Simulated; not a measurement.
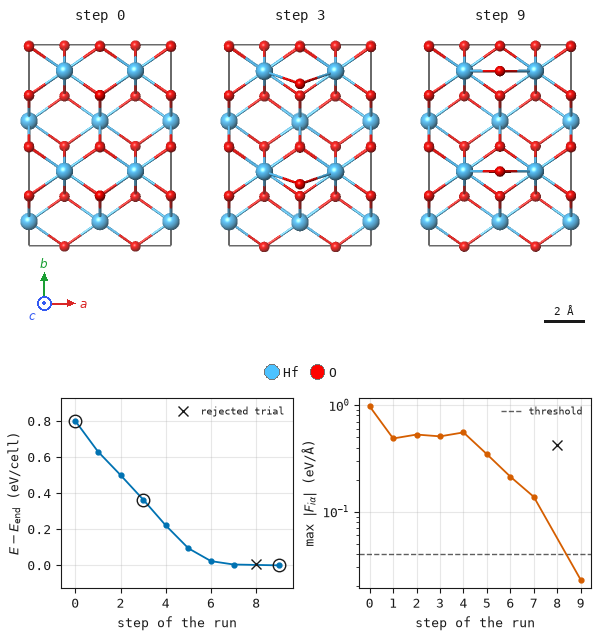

Frames of a constrained relaxation of a slab of composition Hf8O17 (cut from the Fm-3m phase), marked on the history of the run. The picture is a ball-and-stick view of the 1 × 2 repeat of the cell, outlined in the plane, without the vacuum (origin shifted), seen along the c axis.

Case: 1 O a cell, anchor, over a top O site. The slab is the (1 1 0) face of HfO2 with O on it. 12 atoms are held fixed.

Theory: DFT PBE+D3(BJ), scalar-relativistic, plane waves, PAW.

Input
```yaml
crystal:
  lattice:
    - [7.174141898, 0.0, 0.0]
    - [0.0, 5.0728843852, 0.0]
    - [0.0, 0.0, 23.3806064235]
  atoms:
    - { symbol: Hf, position: [0.25, 0.5, 0.3421639223] }
    - { symbol: Hf, position: [0.75, 0.5, 0.3421639223] }
    - { symbol: O, position: [0.5, 0.75, 0.3421639223] }
    - { symbol: O, position: [0.0, 0.75, 0.3421639223] }
    - { symbol: O, position: [0.5, 0.25, 0.3421639223] }
    - { symbol: O, position: [0.0, 0.25, 0.3421639223] }
    - { symbol: Hf, position: [0.5, 0.0, 0.4188743139] }
    - { symbol: Hf, position: [0.0, 0.0, 0.4188743139] }
    - { symbol: O, position: [0.75, 0.25, 0.4188743139] }
    - { symbol: O, position: [0.25, 0.25, 0.4188743139] }
    - { symbol: O, position: [0.75, 0.75, 0.4188743139] }
    - { symbol: O, position: [0.25, 0.75, 0.4188743139] }
    - { symbol: Hf, position: [0.75, 0.5, 0.5042016817] }
    - { symbol: Hf, position: [0.25, 0.5, 0.5042016817] }
    - { symbol: O, position: [0.0, 0.7477188689, 0.4971746255] }
    - { symbol: O, position: [0.5, 0.7477188689, 0.4971746255] }
    - { symbol: O, position: [0.0, 0.2522811311, 0.4971746255] }
    - { symbol: O, position: [0.5, 0.2522811311, 0.4971746255] }
    - { symbol: Hf, position: [0.0, 0.0, 0.5645820386] }
    - { symbol: Hf, position: [0.5, 0.0, 0.5645820386] }
    - { symbol: O, position: [0.25, 0.2406993023, 0.5752541015] }
    - { symbol: O, position: [0.75, 0.2406993023, 0.5752541015] }
    - { symbol: O, position: [0.25, 0.7593006977, 0.5752541015] }
    - { symbol: O, position: [0.75, 0.7593006977, 0.5752541015] }
    - { symbol: O, position: [0.75, 0.7593006977, 0.6637890164], spin: 2.0 }
basis:
  ecutwfc: 420
kpoints:
  mp_grid: { grid: [2, 3, 1] }
hamiltonian:
  xc: pbe
  dispersion: d3bj
scf:
  occupations: { method: gaussian, width: 0.05 }
output:
  forces: true
  eigenvalues: true
  populations: true
  write_density: true
  write_potential: true
  elf: true
  volumetric_format: npy
magnetization:
  spin_polarized: true
relax:
  adjacent_minimum: "off"
  f_tol: 0.04
  max_steps: 100
  constraints: [{ sites: [0, 1, 2, 3, 4, 5, 6, 7, 8, 9, 10, 11] }]
efield:
  axis: 3
  dipole_correction: true
  ramp_width: 0.04
```

Command:
```bash
dft run input.yaml --threads 8 --pin off --max-ram 20480MiB --backend cpu --events-out ev --progress --plain --runs-dir out
```

What happens along the run?

Answer. The largest move is that of O25, 1.31 Å at 68° to the normal (−c side). Largest moves by element: O 1.31 Å, Hf 0.14 Å. The lattice vectors keep their values. Among the contacts that change: Hf19–O25 3.176 → 2.509 Å, O11–Hf13 2.364 → 2.244 Å, Hf13–Hf19 3.412 → 3.498 Å, Hf7–Hf20 3.407 → 3.465 Å. New near contacts form, among them: Hf19–O25 (3.18 → 2.51 Å), Hf20–O25 (3.18 → 2.51 Å). Among the angles between lasting bonds that change: O21–Hf20–O24 166.9° → 172.9°, O18–Hf20–O24 116.2° → 112.4°, Hf13–O22–Hf19 104.9° → 108.6°. After 8 accepted moves (9 points after the start) the energy has fallen by 0.802 eV per cell of the calculation. Largest force component left free by the constraints: 0.97 eV/Å at the start, 0.023 eV/Å at the end. The line search rejected the trial step at point 8 of the run, counted from 0. The run may lie on a higher electronic state than the lowest, so the end point isn't shown to be the ground-state structure. From step 0 to 3: O25 moves most (0.59 Å), energy −0.437 eV per cell of the calculation. From step 3 to 9: O25 moves most (0.74 Å), energy −0.365 eV per cell of the calculation.

Limits of the set-up: the periodic images lie only 5.1 Å apart, so the values are limited by the cell's size.

Timing: the PBE+D3(BJ) relaxation behind this (25 atoms in its input) took 9.7 min of wall time on 8 threads of Arm Neoverse V1, with a peak memory of 4.4 GiB. The host was shared, so the time is rough. The program was a development build.
